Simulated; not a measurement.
# Two runs on In$_{2}$SbAs

System: In$_{2}$SbAs (16 atoms in the cell).
Method of the first run: DFT PBE, scalar-relativistic, plane waves, PAW, no spin polarisation.

The structure derives from a Materials Project entry. Text and figures count atoms from 1; the logs count them from 0 in places.

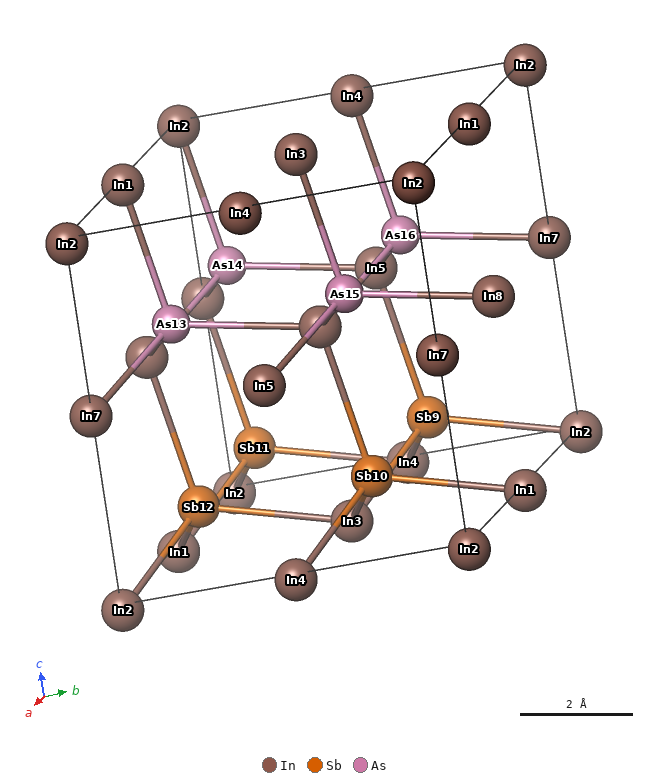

Fig. 1: The input geometry (ball-and-stick view of the cell of the calculation, seen slightly off an axis; atoms are numbered from 1 in the order of the input). An atom can appear more than once, as a periodic image. Near neighbours in the periodic cell (some may lie outside the picture): In has 1 As at 2.68 Å and 3 Sb at 2.82 Å; In has 3 As at 2.74 Å and 1 Sb at 2.87 Å; Sb has 4 In at 2.82 to 2.87 Å; As has 4 In at 2.68 to 2.74 Å.

## Input, the first run
```yaml
crystal:
  lattice:
    - [4.535901826, -7.8564124208, 0.0]
    - [9.071803652, 0.0, 0.0]
    - [4.535901826, -2.6188041402, 7.41306685]
  atoms:
    - { symbol: In, position: [0.5048551508, 0.0048551508, 0.9854345477] }
    - { symbol: In, position: [0.0048551508, 0.0048551508, 0.9854345477] }
    - { symbol: In, position: [0.5048551508, 0.5048551508, 0.9854345477] }
    - { symbol: In, position: [0.0048551508, 0.5048551508, 0.9854345477] }
    - { symbol: In, position: [0.9954014862, 0.4954014862, 0.5137955414] }
    - { symbol: In, position: [0.4954014862, 0.4954014862, 0.5137955414] }
    - { symbol: In, position: [0.9954014862, 0.9954014862, 0.5137955414] }
    - { symbol: In, position: [0.4954014862, 0.9954014862, 0.5137955414] }
    - { symbol: Sb, position: [0.1244827592, 0.6244827592, 0.1265517224] }
    - { symbol: Sb, position: [0.6244827592, 0.6244827592, 0.1265517224] }
    - { symbol: Sb, position: [0.1244827592, 0.1244827592, 0.1265517224] }
    - { symbol: Sb, position: [0.6244827592, 0.1244827592, 0.1265517224] }
    - { symbol: As, position: [0.6252606039, 0.1252606039, 0.6242181884] }
    - { symbol: As, position: [0.1252606039, 0.1252606039, 0.6242181884] }
    - { symbol: As, position: [0.6252606039, 0.6252606039, 0.6242181884] }
    - { symbol: As, position: [0.1252606039, 0.6252606039, 0.6242181884] }
basis:
  ecutwfc: 420
kpoints:
  mp_grid: { grid: [3, 3, 2], shift: [0.0, 0.0, 0.5] }
hamiltonian:
  xc: pbe
scf:
  occupations: { method: fermi_dirac, width: 0.1896 }
output:
  forces: true
  stress: true
  eigenvalues: true
```

Launched with:
```bash
dft run input.yaml --threads 4 --pin off --max-ram 9216MiB --backend cpu --events-out ev --progress --plain --runs-dir out
```

Hardware: 4 threads of Intel Xeon @ 2.50GHz (Skylake/Cascade Lake), 189 GiB of memory available, shared host.

## Output, shortened to warnings, some set-up lines, iterations and results (the first run)
```
Warning: crystal.symmetry: narrowed to the stabiliser of the k-point mesh — unitary ops 24 → 8; excluded 16 operations that carry a point of the 3×3×2 mesh (shift [0, 0, 0.5]) off the mesh (the run samples exactly the mesh kpoints.mp_grid names, as under crystal.symmetry.detect: false, and its converged state has the mesh's symmetry, not the crystal's; ε∞, the Born charges and the force constants …
Basis set: ecut = 420 eV, 10381 PW (Γ), exchange–correlation on 128×128×128 points (8 copies of the dense FFT grid, shifted against one another)
Symmetry: 8 space group operations
k-points: 6 of 18 (time reversal used)
Initial density: superposition of atomic densities (neutral atoms: chi_scale 0, normalization atom), corrected by the library's trained network
[...]
SCF iter   1: F=—  HF=-90148.034747 eV  |F-HF|=—  |Δ(HF+E_count)|=         —  Δρ=2.55e-3  dr2=9.34e-2  ethr=1.77e-3  ⟨swp⟩=6.3  Hψ=3162  notcnv=0  defer=3
SCF iter   2: F=—  HF=-90148.006177 eV  |F-HF|=—  |Δ(HF+E_count)|=   2.86e-2  Δρ=1.55e-3  dr2=3.57e-2  ethr=4.17e-5  ⟨swp⟩=2.0  Hψ=1162  notcnv=0  defer=3
SCF iter   3: F=—  HF=-90148.000542 eV  |F-HF|=—  |Δ(HF+E_count)|=   5.63e-3  Δρ=7.47e-4  dr2=6.31e-3  ethr=1.60e-5  ⟨swp⟩=3.0  Hψ=1291  notcnv=0  defer=3
SCF iter   4: F=—  HF=-90148.000349 eV  |F-HF|=—  |Δ(HF+E_count)|=   1.93e-4  Δρ=3.92e-4  dr2=1.91e-3  ethr=2.82e-6  ⟨swp⟩=2.0  Hψ=933  notcnv=0  defer=3
SCF iter   5: F=—  HF=-90148.001025 eV  |F-HF|=—  |Δ(HF+E_count)|=   6.76e-4  Δρ=2.15e-4  dr2=3.21e-4  ethr=8.52e-7  ⟨swp⟩=2.0  Hψ=1301  notcnv=0  defer=3
SCF iter   6: F=—  HF=-90148.001062 eV  |F-HF|=—  |Δ(HF+E_count)|=   3.70e-5  Δρ=5.88e-5  dr2=4.84e-5  ethr=1.43e-7  ⟨swp⟩=2.0  Hψ=1515  notcnv=0  defer=3
SCF iter   7: F=—  HF=-90148.000653 eV  |F-HF|=—  |Δ(HF+E_count)|=   4.09e-4  Δρ=2.99e-5  dr2=1.66e-5  ethr=2.16e-8  ⟨swp⟩=2.0  Hψ=1515  notcnv=0  defer=3
SCF iter   8: F=—  HF=-90148.000660 eV  |F-HF|=—  |Δ(HF+E_count)|=   7.02e-6  Δρ=1.92e-5  dr2=4.97e-6  ethr=7.42e-9  ⟨swp⟩=2.0  Hψ=1057  notcnv=0  defer=3
SCF iter   9: F=—  HF=-90148.000662 eV  |F-HF|=—  |Δ(HF+E_count)|=   1.83e-6  Δρ=6.24e-6  dr2=5.79e-7  ethr=2.22e-9  ⟨swp⟩=2.0  Hψ=1303  notcnv=0  defer=3
SCF iter  10: F=-90148.000663 eV  HF=-90148.000663 eV  |F-HF|=9.43e-8  |Δ(HF+E_count)|=   3.23e-7  Δρ=2.61e-6  dr2=6.61e-8  ethr=4.46e-11  ⟨swp⟩=7.7  Hψ=3866  notcnv=0
SCF 1 converged in 10 iterations: F = -90148.000663 eV  dr2 = 6.61e-8
SCF converged after 10 iterations
Free energy (F): -90148.000663 eV
Harris-Foulkes:  -90148.000663 eV  (|F-HF|=9.43e-8)
Internal energy: -90147.821911 eV  (E = F + TS)
E sigma→0 (E₀):  -90147.911287 eV
Entropy (-TS):   -0.178752 eV (-11.172 meV/atom)
Fermi energy:    7.014354 eV
--- Per-component energies (eV) ---
  E_band       = -2464.552290
  E_kinetic    = 3176.546510
  E_local      = -26738.545551  (includes V_loc(G=0)·N_el)
  E_nonlocal   = 1705.283820
  E_hartree    = 12183.259126
  E_xc         = -2587.430673
  E_vxc        = -1488.873377  (∫ρ·V_xc dr)
  E_paw        = -58886.107461  (= ΣΔE_a)
  E_vpaw       = -3485.476647  (= ΣTr[D̂ρ^β])
  E_aug_tail   = 0.000229  (compensation charges beyond the density's cutoff)
  E_ewald      = -19000.827911
  E_smearing   = -0.178752  (= −TS)
  E_closure    = -0.000000  (closes the sum)
  Σ components = -90148.000663   (vs F -90148.000663, Δ=0.00e0)
--- Forces (eV/Å), atoms counted from 1 ---
  atom   1  In     0.00516330    -0.00298103    -0.05955143
  atom   2  In     0.00516330    -0.00298103    -0.05955143
  atom   3  In     0.00516330    -0.00298103    -0.05955143
  atom   4  In     0.00516330    -0.00298103    -0.05955143
  atom   5  In     0.00557174    -0.00321685     0.07115257
  atom   6  In     0.00557174    -0.00321685     0.07115257
  atom   7  In     0.00557174    -0.00321685     0.07115257
  atom   8  In     0.00557174    -0.00321685     0.07115257
  atom   9  Sb    -0.00564454     0.00325888     0.02858308
  atom  10  Sb    -0.00564454     0.00325888     0.02858308
  atom  11  Sb    -0.00564454     0.00325888     0.02858308
  atom  12  Sb    -0.00564454     0.00325888     0.02858308
  atom  13  As    -0.00508842     0.00293780    -0.04017884
  atom  14  As    -0.00508842     0.00293780    -0.04017884
  atom  15  As    -0.00508842     0.00293780    -0.04017884
  atom  16  As    -0.00508842     0.00293780    -0.04017884
  max |Σ_I F_I| component: 2.16e-5 eV/Å
--- Stress (GPa, compression-positive) ---
        0.107489       0.059943      -0.182207
        0.059943       0.176706       0.105197
       -0.182207       0.105197      -0.144991
  P = ⅓ Tr σ = 0.0464 GPa (0.464 kbar)
```

For the second run the input was changed thus:
```diff
+  symmetry: { detect: false }
-  occupations: { method: fermi_dirac, width: 0.1896 }
+  occupations: { method: gaussian, width: 0.1 }
```

Predict how the results change.

The total energy of the second run is 0.7 meV per atom lower, which measures the change of settings and not a stability. The largest force goes from 0.071 to 0.013 eV/Å. The SCF takes 8 iterations against 10. The irreducible k-points go from 6 to 9.

## Output, shortened to warnings, some set-up lines, iterations and results (the second run)
```
Basis set: ecut = 420 eV, 10381 PW (Γ), exchange–correlation on 128×128×128 points (8 copies of the dense FFT grid, shifted against one another)
Symmetry: 1 space group operations
k-points: 9 of 18 (time reversal used)
Initial density: superposition of atomic densities (neutral atoms: chi_scale 0, normalization atom), corrected by the library's trained network
[...]
SCF iter   1: F=—  HF=-90147.966811 eV  |F-HF|=—  |Δ(HF+E_count)|=         —  Δρ=2.61e-3  dr2=1.20e-1  ethr=1.77e-3  ⟨swp⟩=6.1  Hψ=4584  notcnv=0
SCF iter   2: F=—  HF=-90147.926572 eV  |F-HF|=—  |Δ(HF+E_count)|=   4.02e-2  Δρ=1.10e-3  dr2=1.56e-2  ethr=5.35e-5  ⟨swp⟩=2.0  Hψ=1847  notcnv=0  defer=4
SCF iter   3: F=—  HF=-90147.924593 eV  |F-HF|=—  |Δ(HF+E_count)|=   1.98e-3  Δρ=4.26e-4  dr2=2.15e-3  ethr=6.96e-6  ⟨swp⟩=3.0  Hψ=2110  notcnv=0
SCF iter   4: F=—  HF=-90147.925224 eV  |F-HF|=—  |Δ(HF+E_count)|=   6.32e-4  Δρ=1.74e-4  dr2=3.34e-4  ethr=9.58e-7  ⟨swp⟩=2.0  Hψ=1350  notcnv=0
SCF iter   5: F=—  HF=-90147.925589 eV  |F-HF|=—  |Δ(HF+E_count)|=   3.64e-4  Δρ=5.20e-5  dr2=2.24e-5  ethr=1.49e-7  ⟨swp⟩=2.0  Hψ=2083  notcnv=0
SCF iter   6: F=—  HF=-90147.925276 eV  |F-HF|=—  |Δ(HF+E_count)|=   3.13e-4  Δρ=2.17e-5  dr2=3.13e-6  ethr=9.99e-9  ⟨swp⟩=2.0  Hψ=2083  notcnv=0
SCF iter   7: F=—  HF=-90147.925283 eV  |F-HF|=—  |Δ(HF+E_count)|=   7.18e-6  Δρ=6.54e-6  dr2=2.58e-7  ethr=1.40e-9  ⟨swp⟩=2.0  Hψ=2083  notcnv=0
SCF iter   8: F=-90147.925284 eV  HF=-90147.925284 eV  |F-HF|=3.31e-8  |Δ(HF+E_count)|=   8.94e-7  Δρ=1.86e-6  dr2=2.38e-8  ethr=4.46e-11  ⟨swp⟩=11.0  Hψ=5100  notcnv=0
SCF 1 converged in 8 iterations: F = -90147.925284 eV  dr2 = 2.38e-8
SCF converged after 8 iterations
Free energy (F): -90147.925284 eV
Harris-Foulkes:  -90147.925284 eV  (|F-HF|=3.31e-8)
Internal energy: -90147.919857 eV  (E = F + TS)
E sigma→0 (E₀):  -90147.922571 eV
Entropy (-TS):   -0.005427 eV (-0.339 meV/atom)
Fermi energy:    6.869082 eV
--- Per-component energies (eV) ---
  E_band       = -2464.394363
  E_kinetic    = 3176.611763
  E_local      = -26739.239985  (includes V_loc(G=0)·N_el)
  E_nonlocal   = 1705.619284
  E_hartree    = 12183.974581
  E_xc         = -2587.190005
  E_vxc        = -1488.615770  (∫ρ·V_xc dr)
  E_paw        = -58886.867813  (= ΣΔE_a)
  E_vpaw       = -3486.716594  (= ΣTr[D̂ρ^β])
  E_aug_tail   = 0.000229  (compensation charges beyond the density's cutoff)
  E_ewald      = -19000.827911
  E_smearing   = -0.005427  (= −TS)
  E_closure    = -0.000000  (closes the sum)
  Σ components = -90147.925284   (vs F -90147.925284, Δ=0.00e0)
--- Forces (eV/Å), atoms counted from 1 ---
  atom   1  In     0.00678662    -0.00391859     0.00543000
  atom   2  In     0.00678652    -0.00391793     0.00542973
  atom   3  In     0.00678666    -0.00391851     0.00542989
  atom   4  In     0.00678663    -0.00391802     0.00542992
  atom   5  In     0.00906565    -0.00523306     0.00190072
  atom   6  In     0.00906514    -0.00523455     0.00190096
  atom   7  In     0.00906500    -0.00523285     0.00190092
  atom   8  In     0.00906543    -0.00523496     0.00190090
  atom   9  Sb    -0.00757230     0.00437058    -0.00914583
  atom  10  Sb    -0.00757151     0.00437229    -0.00914490
  atom  11  Sb    -0.00757106     0.00437032    -0.00914568
  atom  12  Sb    -0.00757200     0.00437295    -0.00914536
  atom  13  As    -0.00828228     0.00478249     0.00182509
  atom  14  As    -0.00828266     0.00478144     0.00182400
  atom  15  As    -0.00828284     0.00478268     0.00182482
  atom  16  As    -0.00828244     0.00478109     0.00182450
  max |Σ_I F_I| component: 3.97e-5 eV/Å
--- Stress (GPa, compression-positive) ---
        0.028959       0.048791      -0.178071
        0.048791       0.085298       0.102809
       -0.178071       0.102809      -0.244818
  P = ⅓ Tr σ = -0.0435 GPa (-0.435 kbar)
```

## The two runs side by side

```tsv
quantity	the first run	the second run
outcome	converged	converged
free energy per atom (eV)	−5634.2500	−5634.2453
energy per atom, smearing taken to zero (eV)	−5634.2445	−5634.2452
pressure (GPa)	0.05	−0.04
largest force (eV/Å)	0.071	0.013
SCF iterations	10	8
irreducible k-points	6	9
plane waves at Γ	10381	10381
wall time (shared host)	26 s	31 s
```

For the first run: Warnings: the k-point mesh lowers the symmetry that the run can use.
